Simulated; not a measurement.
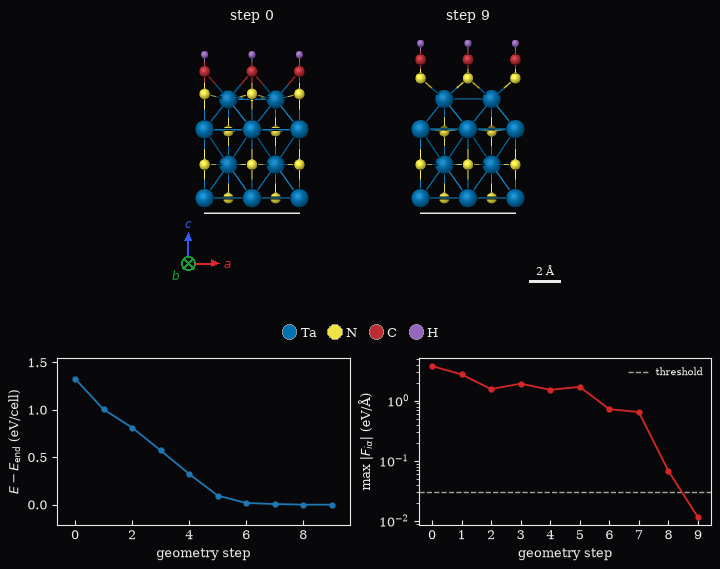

First and last geometry of a constrained relaxation of a slab of composition Ta4HCN4 (cut from the Fm-3m phase), with the history of the run. The picture is a ball-and-stick view of the 2 × 2 repeat of the cell, outlined in the plane, without the vacuum, seen along the b axis.

Case: CH put at a top N site. The slab is the (1 0 0) face of TaN with CH on it. 4 atoms are held fixed.

Method: DFT r2SCAN, scalar-relativistic, plane waves, PAW.

The input:
```yaml
crystal:
  lattice:
    - [3.1088180366, 0.0, 0.0]
    - [0.0, 3.1088180366, 0.0]
    - [0.0, 0.0, 26.6947989454]
  atoms:
    - { symbol: Ta, position: [0.0, 0.0, 0.3184140857] }
    - { symbol: "N", position: [0.5, 0.5, 0.3184140857] }
    - { symbol: Ta, position: [0.5, 0.5, 0.4007621985] }
    - { symbol: "N", position: [0.0, 0.0, 0.4007621985] }
    - { symbol: Ta, position: [0.0, 0.0, 0.4876399104] }
    - { symbol: "N", position: [0.5, 0.5, 0.4829871021] }
    - { symbol: Ta, position: [0.5, 0.5, 0.5610898746] }
    - { symbol: "N", position: [0.0, 0.0, 0.5746814173] }
    - { symbol: C, position: [0.0, 0.0, 0.6301229287] }
    - { symbol: H, position: [0.0, 0.0, 0.6713294574] }
basis:
  ecutwfc: 500
kpoints:
  mp_grid: { grid: [9, 9, 1] }
hamiltonian:
  xc: r2scan
scf:
  occupations: { method: gaussian, width: 0.1 }
output:
  forces: true
  eigenvalues: true
  write_density: true
  write_potential: true
  elf: true
  volumetric_format: npy
relax:
  adjacent_minimum: "off"
  f_tol: 0.03
  max_steps: 70
  constraints: [{ sites: [0, 1, 2, 3] }]
efield:
  axis: 3
  dipole_correction: true
  ramp_width: 0.04
```

Launched with:
```bash
dft run input.yaml --threads 2 --pin off --max-ram 5120MiB --backend cpu --events-out ev --progress --plain --runs-dir out
```

Q: Read the history and describe the run.

A: It converged. The largest move is that of N8, 1.03 Å along the normal (+c). By element the largest moves are N 1.03 Å, C 0.78 Å, H 0.74 Å, Ta 0.02 Å. The lattice vectors keep their values. Some distances before and after: Ta5–N8 2.324 → 3.339 Å, Ta7–C9 2.869 → 3.402 Å, Ta7–N8 2.228 → 2.590 Å, N8–C9 1.480 → 1.227 Å. Near contacts open, among them: Ta5–N8 (2.32 → 3.34 Å). Bond angles that change, for instance: Ta7–N8–Ta7 161.3° → 116.2°, Ta7–N8–C9 99.4° → 121.9°, Ta7–N8–Ta7 88.5° → 73.8°. The energy falls by 1.329 eV per cell of the calculation in 9 geometry steps. Largest force component left free by the constraints: 3.8 eV/Å at the start, 0.011 eV/Å at the end. Cost: 97 s on 2 threads of AMD EPYC 9R45 96-Core Processor (Zen 5), with other jobs on the host, peak memory 1.1 GiB.

```json
{"step": "0", "E − E(0), meV/atom": "0.00", "largest force component, eV/Å": "3.7739"}
{"step": "1", "E − E(0), meV/atom": "-32.43", "largest force component, eV/Å": "2.7378"}
{"step": "2", "E − E(0), meV/atom": "-51.57", "largest force component, eV/Å": "1.5589"}
{"step": "3", "E − E(0), meV/atom": "-75.63", "largest force component, eV/Å": "1.9209"}
{"step": "4", "E − E(0), meV/atom": "-100.50", "largest force component, eV/Å": "1.5173"}
{"step": "5", "E − E(0), meV/atom": "-123.26", "largest force component, eV/Å": "1.6979"}
{"step": "6", "E − E(0), meV/atom": "-131.13", "largest force component, eV/Å": "0.7232"}
{"step": "7", "E − E(0), meV/atom": "-132.26", "largest force component, eV/Å": "0.6468"}
{"step": "8", "E − E(0), meV/atom": "-132.91", "largest force component, eV/Å": "0.0677"}
{"step": "9", "E − E(0), meV/atom": "-132.92", "largest force component, eV/Å": "0.0115"}
```

Limits of the set-up: the cell has an odd number of electrons but was run without spin polarisation; the periodic images lie only 3.1 Å apart, so the values are limited by the cell's size.
